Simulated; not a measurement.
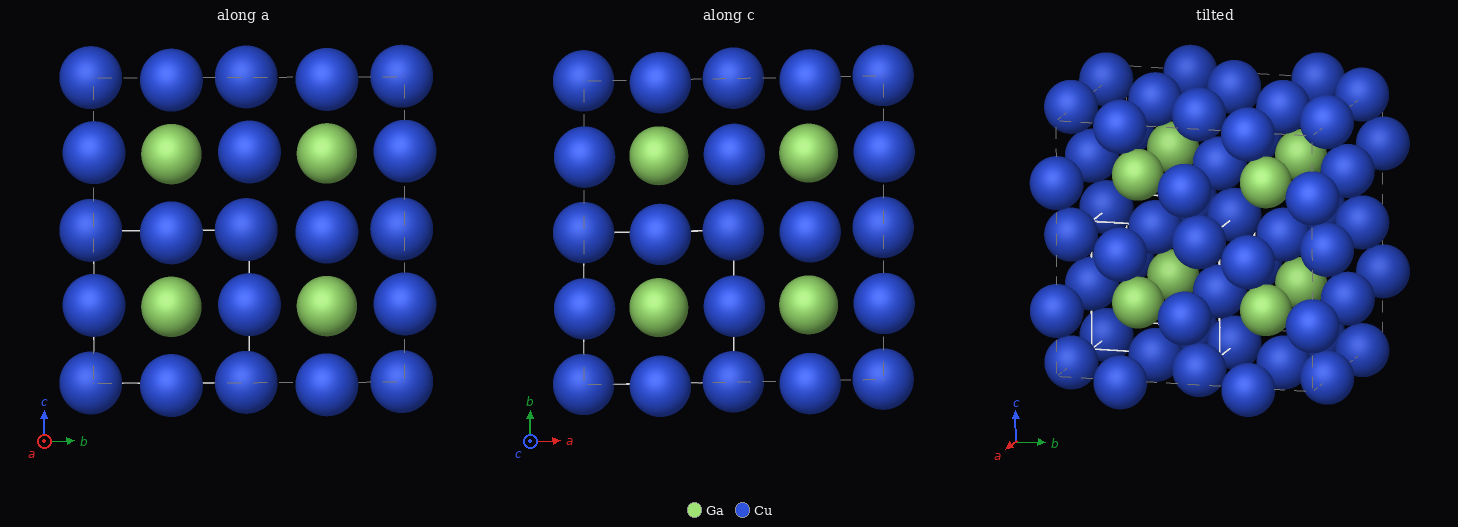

The crystal in a spheres-only representation, seen along the a axis, along the c axis and slightly off an axis. The unit cell (solid box) is repeated to 2×2×2 cells. Cell: a = 3.636 Å, b = 3.684 Å, c = 3.617 Å, α = 89.73°, β = 89.78°, γ = 88.97°.

What structure is drawn here?

The compound is GaCu$_{3}$. Space group: P1, with no symmetry beyond the lattice. It is a distorted form of a primitive cubic structure, space group Pm-3m (No. 221) within 0.25 Å: Cu₃Au (L1₂) type. The cell has 4 atoms, namely 1 Ga, 3 Cu. Each Ga atom is coordinated by twelve Cu in a cuboctahedral arrangement at about 2.5 to 2.6 Å. About every Cu there are eight Cu and four Ga in a distorted cuboctahedral arrangement (about 2.5 to 2.7 Å to Cu, 2.5 to 2.6 Å to Ga).

Origin of the cell: a structure listed in the Materials Project. The cell was then strained or its atoms displaced on purpose. It was the input of a calculation with the program.

Timing: the PBEsol single point behind this (4 atoms in its input) took 8.3 s of wall time on 2 threads (processor not recorded). The program was a development build.
